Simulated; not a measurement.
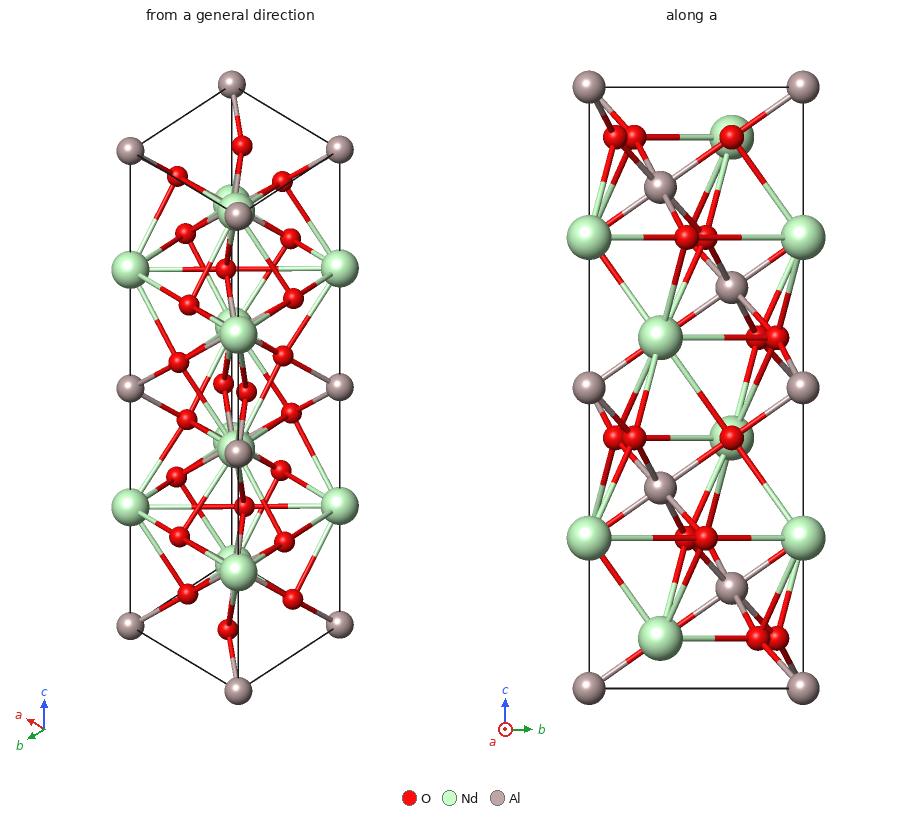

Shown here is a ball-and-stick view of the crystal, taken from a general direction and along the a axis. The edges of the conventional unit cell are marked.

The composition is NdAlO3.

What is Al bonded to?

Answer. Six O in an octahedral arrangement.

What kind of network do the bonds form?

Answer. The bonds build a three-dimensional framework.

About the cell: it is a structure as deposited in the Crystallography Open Database, scaled to 97.5 % of the listed volume, and it is unrelaxed. A calculation with the program used it as input.

At this level of theory the cell isn't at rest (compressed, at 6 GPa), so its distances can differ from those at equilibrium, the more so the softer the solid.

The run behind this (10 atoms in its input) needed 2.6 min of wall time on 2 threads (processor not recorded). The program was a development build.
